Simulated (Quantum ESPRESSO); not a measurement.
## Electronic-structure run, with input and output: SnSe (part 2 of 2)

The same run, continued: SnSe (2 atoms in the cell); Kohn-Sham DFT of a periodic cell, PBE, spin-orbit coupling, PseudoDojo 0.4 FR PBE standard, no spin polarisation (Quantum ESPRESSO 7.5); cutoff 1170.09 eV, 8×8×8 k-mesh, fermi-dirac of 0.05 eV. The structure derives from an entry of the Crystallography Open Database.

Geometry of the input (Å; fractional positions):
```
0.0000  3.0100  3.0100
3.0100  0.0000  3.0100
3.0100  3.0100  0.0000
Sn 0.0000  0.0000  0.0000
Se 0.5000  0.5000  0.5000
```

## Log, continued
```
   -38.7711 -38.7711 -38.7711 -38.7711 -37.8772 -37.8772 -37.8772 -37.8772
   -37.8768 -37.8768 -12.7290 -12.7290 -12.7230 -12.7230 -11.6964 -11.6964
   -11.6837 -11.6837 -11.6834 -11.6834  -3.4665  -3.4665   1.4344   1.4344
     7.3963   7.3963   7.6440   7.6440   9.4282   9.4282  10.0615  10.0615
    10.5661  10.5661  10.9123  10.9123  17.7253  17.7253  19.6087  19.6087
    19.8178  19.8179  19.8265  19.8265

          k = 0.1768 0.0000 0.0000 (  4945 PWs)   bands (ev):

   -38.7711 -38.7711 -38.7711 -38.7711 -37.8772 -37.8772 -37.8772 -37.8772
   -37.8768 -37.8768 -12.7279 -12.7279 -12.7277 -12.7277 -11.6911 -11.6911
   -11.6904 -11.6904 -11.6882 -11.6882  -4.2494  -4.2494   3.7770   3.7770
     6.8627   6.8627   7.1725   7.1725   8.3011   8.3011  11.7043  11.7043
    13.4865  13.4865  13.9111  13.9111  14.4966  14.4966  16.3414  16.3414
    16.4438  16.4438  17.8548  17.8549

          k = 0.2652 0.0884-0.0884 (  4935 PWs)   bands (ev):

   -38.7711 -38.7711 -38.7711 -38.7711 -37.8772 -37.8772 -37.8772 -37.8772
   -37.8768 -37.8768 -12.7281 -12.7281 -12.7263 -12.7263 -11.6923 -11.6923
   -11.6897 -11.6897 -11.6858 -11.6858  -4.0173  -4.0173   3.0530   3.0530
     6.7647   6.7647   7.0587   7.0587   8.7079   8.7079  10.8360  10.8360
    12.9020  12.9020  13.2780  13.2780  14.5562  14.5562  17.1110  17.1110
    17.3728  17.3728  19.1261  19.1262

          k = 0.3536 0.1768-0.1768 (  4943 PWs)   bands (ev):

   -38.7711 -38.7711 -38.7711 -38.7711 -37.8772 -37.8772 -37.8772 -37.8772
   -37.8768 -37.8768 -12.7285 -12.7285 -12.7246 -12.7246 -11.6946 -11.6946
   -11.6874 -11.6874 -11.6835 -11.6835  -3.6785  -3.6785   2.1706   2.1706
     6.7968   6.7968   7.0243   7.0243   8.5616   8.5616  10.7061  10.7061
    12.0835  12.0835  12.4568  12.4568  15.2905  15.2905  18.1662  18.1662
    18.7901  18.7901  20.8542  20.8542

          k =-0.2652-0.4419 0.4419 (  4963 PWs)   bands (ev):

   -38.7711 -38.7711 -38.7711 -38.7711 -37.8772 -37.8772 -37.8772 -37.8772
   -37.8768 -37.8768 -12.7286 -12.7286 -12.7235 -12.7235 -11.6959 -11.6959
   -11.6851 -11.6851 -11.6830 -11.6830  -3.4311  -3.4311   1.6235   1.6235
     6.6432   6.6432   7.1377   7.1377   8.6585   8.6585  10.5182  10.5182
    11.3719  11.3719  12.2635  12.2635  16.6750  16.6750  18.8701  18.8701
    19.8707  19.8707  20.0734  20.0735

          k =-0.1768-0.3536 0.3536 (  4960 PWs)   bands (ev):

   -38.7711 -38.7711 -38.7711 -38.7711 -37.8772 -37.8772 -37.8772 -37.8772
   -37.8768 -37.8768 -12.7286 -12.7286 -12.7237 -12.7237 -11.6954 -11.6954
   -11.6851 -11.6851 -11.6838 -11.6838  -3.4888  -3.4888   1.7261   1.7261
     6.3928   6.3928   7.4545   7.4545   9.1659   9.1659  10.1213  10.1213
    10.9758  10.9758  12.6238  12.6238  16.8776  16.8776  18.0466  18.0466
    19.0742  19.0742  20.4125  20.4125

          k =-0.0884-0.2652 0.2652 (  4953 PWs)   bands (ev):

   -38.7711 -38.7711 -38.7711 -38.7711 -37.8772 -37.8772 -37.8772 -37.8772
   -37.8768 -37.8768 -12.7284 -12.7284 -12.7250 -12.7250 -11.6934 -11.6934
   -11.6877 -11.6877 -11.6849 -11.6849  -3.7959  -3.7959   2.3937   2.3937
     6.3875   6.3875   7.6532   7.6532   9.2523   9.2523  10.3629  10.3629
    11.1563  11.1563  13.1159  13.1159  15.9381  15.9381  16.6158  16.6158
    18.6282  18.6282  19.7576  19.7576

          k = 0.0000-0.1768 0.1768 (  4920 PWs)   bands (ev):

   -38.7711 -38.7711 -38.7711 -38.7711 -37.8772 -37.8772 -37.8772 -37.8772
   -37.8768 -37.8768 -12.7283 -12.7283 -12.7265 -12.7265 -11.6913 -11.6913
   -11.6900 -11.6900 -11.6870 -11.6870  -4.1148  -4.1148   3.2382   3.2382
     6.7125   6.7125   7.5758   7.5758   8.5111   8.5111  11.5059  11.5059
    12.0125  12.0125  13.4535  13.4535  15.5287  15.5287  15.8119  15.8119
    17.0313  17.0313  18.3855  18.3855

          k = 0.3536 0.0000 0.0000 (  4953 PWs)   bands (ev):

   -38.7711 -38.7711 -38.7711 -38.7711 -37.8772 -37.8772 -37.8772 -37.8772
   -37.8768 -37.8768 -12.7277 -12.7277 -12.7265 -12.7265 -11.6937 -11.6937
   -11.6907 -11.6907 -11.6831 -11.6831  -3.8603  -3.8603   3.0440   3.0440
     6.3405   6.3405   6.6213   6.6213   7.7855   7.7855  11.5821  11.5821
    13.4261  13.4261  13.7077  13.7077  14.1719  14.1719  18.4535  18.4535
    18.5682  18.5682  18.7002  18.7002

          k = 0.4419 0.0884-0.0884 (  4965 PWs)   bands (ev):

   -38.7711 -38.7711 -38.7711 -38.7711 -37.8772 -37.8772 -37.8772 -37.8772
   -37.8768 -37.8768 -12.7280 -12.7280 -12.7254 -12.7254 -11.6957 -11.6957
   -11.6900 -11.6900 -11.6806 -11.6806  -3.5852  -3.5852   2.6295   2.6295
     6.0875   6.0875   6.3692   6.3692   7.0500   7.0500  12.3890  12.3890
    13.1828  13.1828  13.5852  13.5852  14.2511  14.2511  19.4331  19.4331
    19.4813  19.4813  20.3066  20.3066

          k =-0.1768-0.5303 0.5303 (  4967 PWs)   bands (ev):

   -38.7711 -38.7711 -38.7711 -38.7711 -37.8772 -37.8772 -37.8772 -37.8772
   -37.8768 -37.8768 -12.7281 -12.7281 -12.7245 -12.7245 -11.6964 -11.6964
   -11.6883 -11.6883 -11.6804 -11.6804  -3.3389  -3.3389   2.1539   2.1539
     5.4551   5.4551   6.4633   6.4633   7.3280   7.3280  12.1459  12.1459
    12.7629  12.7629  13.7716  13.7716  14.8994  14.8994  19.4052  19.4052
    20.2526  20.2526  20.9714  20.9714

          k =-0.0884-0.4419 0.4419 (  4958 PWs)   bands (ev):

   -38.7711 -38.7711 -38.7711 -38.7711 -37.8772 -37.8772 -37.8772 -37.8772
   -37.8768 -37.8768 -12.7280 -12.7280 -12.7243 -12.7243 -11.6955 -11.6955
   -11.6868 -11.6868 -11.6823 -11.6823  -3.3036  -3.3036   1.9658   1.9658
     5.1658   5.1658   6.8628   6.8628   7.9784   7.9784  11.4663  11.4663
    11.9341  11.9341  14.0023  14.0023  16.5067  16.5067  17.9612  17.9612
    18.4531  18.4531  21.2939  21.2939

          k = 0.0000-0.3536 0.3536 (  4948 PWs)   bands (ev):

   -38.7711 -38.7711 -38.7711 -38.7711 -37.8772 -37.8772 -37.8772 -37.8772
   -37.8768 -37.8768 -12.7281 -12.7281 -12.7245 -12.7245 -11.6940 -11.6940
   -11.6872 -11.6872 -11.6839 -11.6839  -3.5104  -3.5104   2.0994   2.0994
     5.4919   5.4919   7.3849   7.3849   8.8730   8.8730  10.6223  10.6223
    11.2521  11.2521  13.7437  13.7437  16.9829  16.9829  17.1942  17.1942
    18.7282  18.7282  19.8507  19.8507

          k = 0.5303-0.0000 0.0000 (  4937 PWs)   bands (ev):

   -38.7711 -38.7711 -38.7711 -38.7711 -37.8772 -37.8772 -37.8772 -37.8772
   -37.8768 -37.8768 -12.7283 -12.7283 -12.7252 -12.7252 -11.6984 -11.6984
   -11.6906 -11.6906 -11.6775 -11.6775  -3.4034  -3.4034   2.9291   2.9291
     5.4767   5.4767   5.8786   5.8786   6.1467   6.1467  12.7424  12.7424
    13.9660  13.9660  14.2644  14.2644  14.7563  14.7563  19.3461  19.3461
    20.5763  20.5764  21.3285  21.3288

          k =-0.0884-0.6187 0.6187 (  4952 PWs)   bands (ev):

   -38.7711 -38.7711 -38.7711 -38.7711 -37.8772 -37.8772 -37.8772 -37.8772
   -37.8767 -37.8767 -12.7284 -12.7284 -12.7248 -12.7248 -11.6992 -11.6992
   -11.6901 -11.6901 -11.6768 -11.6768  -3.2358  -3.2358   2.9013   2.9013
     4.5227   4.5227   5.9560   5.9560   6.3348   6.3348  12.8375  12.8375
    13.9788  13.9788  14.4258  14.4258  15.0133  15.0133  20.4955  20.4955
    20.7247  20.7247  21.1598  21.1599

          k = 0.0000-0.5303 0.5303 (  4944 PWs)   bands (ev):

   -38.7711 -38.7711 -38.7711 -38.7711 -37.8772 -37.8772 -37.8772 -37.8772
   -37.8767 -37.8767 -12.7280 -12.7280 -12.7247 -12.7247 -11.6976 -11.6976
   -11.6888 -11.6888 -11.6791 -11.6791  -3.1935  -3.1935   2.4772   2.4772
     4.4080   4.4080   6.2904   6.2904   7.0191   7.0191  12.6362  12.6362
    13.1378  13.1378  14.7228  14.7228  14.8670  14.8670  19.3583  19.3583
    19.4934  19.4934  21.7844  21.7844

          k =-0.7071 0.0000 0.0000 (  4960 PWs)   bands (ev):

   -38.7711 -38.7711 -38.7711 -38.7711 -37.8772 -37.8772 -37.8772 -37.8772
   -37.8767 -37.8767 -12.7287 -12.7287 -12.7247 -12.7247 -11.7008 -11.7008
   -11.6906 -11.6906 -11.6751 -11.6751  -3.1895  -3.1895   3.4789   3.4789
     4.0010   4.0010   5.7019   5.7019   5.9672   5.9672  12.5114  12.5114
    14.5260  14.5260  15.0898  15.0898  15.4427  15.4427  19.9552  19.9552
    21.0935  21.0935  22.1451  22.1476

          k = 0.3536 0.1768 0.0000 (  4954 PWs)   bands (ev):

   -38.7711 -38.7711 -38.7711 -38.7711 -37.8772 -37.8772 -37.8772 -37.8772
   -37.8768 -37.8768 -12.7281 -12.7281 -12.7255 -12.7255 -11.6936 -11.6936
   -11.6893 -11.6893 -11.6835 -11.6835  -3.7597  -3.7597   2.5946   2.5946
     6.1366   6.1366   7.0812   7.0812   8.3459   8.3459  11.0900  11.0900
    12.2842  12.2842  13.4254  13.4254  14.9324  14.9324  17.9564  17.9564
    18.9364  18.9364  19.1057  19.1057

          k =-0.2652-0.4419 0.6187 (  4961 PWs)   bands (ev):

   -38.7711 -38.7711 -38.7711 -38.7711 -37.8772 -37.8772 -37.8772 -37.8772
   -37.8768 -37.8768 -12.7281 -12.7281 -12.7245 -12.7245 -11.6951 -11.6951
   -11.6875 -11.6875 -11.6824 -11.6824  -3.4608  -3.4608   2.0886   2.0886
     5.7742   5.7742   6.6200   6.6200   8.4782   8.4782  10.8332  10.8332
    12.3242  12.3242  13.4966  13.4966  15.6192  15.6192  18.7039  18.7039
    19.2072  19.2072  20.6263  20.6263

          k =-0.1768-0.3536 0.5303 (  4974 PWs)   bands (ev):

   -38.7711 -38.7711 -38.7711 -38.7711 -37.8772 -37.8772 -37.8772 -37.8772
   -37.8768 -37.8768 -12.7282 -12.7282 -12.7241 -12.7241 -11.6958 -11.6958
   -11.6861 -11.6861 -11.6826 -11.6826  -3.3202  -3.3202   1.8577   1.8577
     5.7403   5.7403   6.2848   6.2848   8.6846   8.6846  10.4901  10.4901
    12.5815  12.5815  13.4730  13.4730  16.6945  16.6945  17.2218  17.2218
    20.3261  20.3261  20.4564  20.4564

          k =-0.1768-0.5303 0.7071 (  4973 PWs)   bands (ev):

   -38.7711 -38.7711 -38.7711 -38.7711 -37.8772 -37.8772 -37.8772 -37.8772
   -37.8768 -37.8768 -12.7280 -12.7280 -12.7250 -12.7250 -11.6972 -11.6972
   -11.6894 -11.6894 -11.6792 -11.6792  -3.3570  -3.3570   2.5376   2.5376
     5.4169   5.4169   5.6549   5.6549   7.2869   7.2869  12.4578  12.4578
    13.2580  13.2580  13.9164  13.9164  15.0184  15.0184  19.6622  19.6622
    20.0933  20.0933  20.8029  20.8029

          k =-0.0884-0.4419 0.6187 (  4966 PWs)   bands (ev):

   -38.7711 -38.7711 -38.7711 -38.7711 -37.8772 -37.8772 -37.8772 -37.8772
   -37.8767 -37.8767 -12.7279 -12.7279 -12.7247 -12.7247 -11.6973 -11.6973
   -11.6878 -11.6878 -11.6802 -11.6802  -3.2140  -3.2140   2.3875   2.3875
     4.8174   4.8174   5.5028   5.5028   8.0280   8.0280  11.5271  11.5271
    13.6271  13.6271  14.3824  14.3824  15.5481  15.5481  17.9032  17.9032
    21.1682  21.1682  21.2970  21.2970

          k = 0.0000-0.3536 0.5303 (  4965 PWs)   bands (ev):

   -38.7711 -38.7711 -38.7711 -38.7711 -37.8772 -37.8772 -37.8772 -37.8772
   -37.8768 -37.8768 -12.7278 -12.7278 -12.7246 -12.7246 -11.6962 -11.6962
   -11.6868 -11.6868 -11.6820 -11.6820  -3.2608  -3.2608   2.1947   2.1947
     4.9602   4.9602   5.8777   5.8777   8.6158   8.6158  10.7648  10.7648
    13.2798  13.2798  14.1211  14.1211  16.6829  16.6829  16.8853  16.8853
    19.9416  19.9416  20.7930  20.7930

          k =-0.7071 0.1768-0.0000 (  4962 PWs)   bands (ev):

   -38.7711 -38.7711 -38.7711 -38.7711 -37.8772 -37.8772 -37.8772 -37.8772
   -37.8767 -37.8767 -12.7282 -12.7282 -12.7248 -12.7248 -11.6991 -11.6991
   -11.6895 -11.6895 -11.6773 -11.6773  -3.1756  -3.1756   2.9359   2.9359
     4.2055   4.2055   5.4619   5.4619   7.0494   7.0494  12.9357  12.9357
    13.1533  13.1533  15.0863  15.0863  15.2567  15.2567  19.2914  19.2914
    20.5537  20.5537  22.2309  22.2310

          k =-0.7071 0.3536 0.0000 (  4988 PWs)   bands (ev):

   -38.7711 -38.7711 -38.7711 -38.7711 -37.8772 -37.8772 -37.8772 -37.8772
   -37.8767 -37.8767 -12.7277 -12.7277 -12.7249 -12.7249 -11.6977 -11.6977
   -11.6867 -11.6867 -11.6810 -11.6810  -3.1615  -3.1615   2.5755   2.5755
     4.7528   4.7528   4.7761   4.7761   8.6641   8.6641  10.9477  10.9477
    14.2220  14.2220  14.2827  14.2827  16.5981  16.5981  16.8115  16.8115
    20.7808  20.7808  22.3163  22.3163

     the Fermi energy is     9.7236 ev

!    total energy              =    -400.03113866 Ry
     estimated scf accuracy    <          9.6E-11 Ry
     smearing contrib. (-TS)   =      -0.00000304 Ry
     internal energy E=F+TS    =    -400.03113561 Ry

     The total energy is F=E-TS. E is the sum of the following terms:
     one-electron contribution =    -190.00296917 Ry
     hartree contribution      =     107.46976185 Ry
     xc contribution           =     -92.41670977 Ry
     ewald contribution        =    -225.08121851 Ry

     convergence has been achieved in   9 iterations

     Forces acting on atoms (cartesian axes, Ry/au):

     atom    1 type  1   force =     0.00000000    0.00000000    0.00000000
     atom    2 type  2   force =    -0.00000000   -0.00000000   -0.00000000

     Total force =     0.000000     Total SCF correction =     0.000000

     Computing stress (Cartesian axis) and pressure

          total   stress  (Ry/bohr**3)                   (kbar)     P=        9.48
   0.00006446   0.00000000   0.00000000            9.48        0.00        0.00
   0.00000000   0.00006446   0.00000000            0.00        9.48        0.00
   0.00000000   0.00000000   0.00006446            0.00        0.00        9.48

=------------------------------------------------------------------------------=
   JOB DONE.
=------------------------------------------------------------------------------=
```

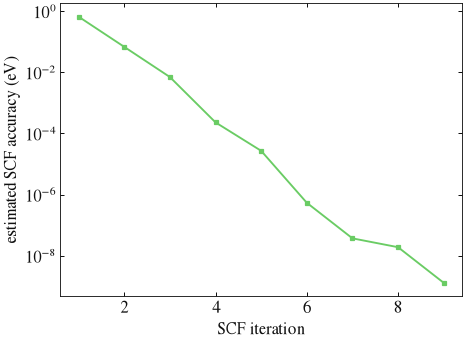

Figure 1. Convergence of the self-consistent field: estimated SCF accuracy against the iteration. The field takes 9 iterations in all.

## Key numbers

```csv
quantity,value
outcome,converged
space group (tolerance 0.01 Å),Fm-3m (225)
electrons treated,30
free energy,−5442.7009 eV
Fermi energy,9.724 eV
gap on the k-point mesh,0.63 eV
gap on the band path,0.26 eV
pressure,0.95 GPa
largest force (length of the vector),under 0.001 eV/Å
wall time,5.7 min
peak memory,0.47 GiB
```

## Notes

Further notes kept with the run: eigenvalues not converged.

Hardware used: one thread of AMD EPYC 7B13 (Zen 3). The host was shared with other jobs.
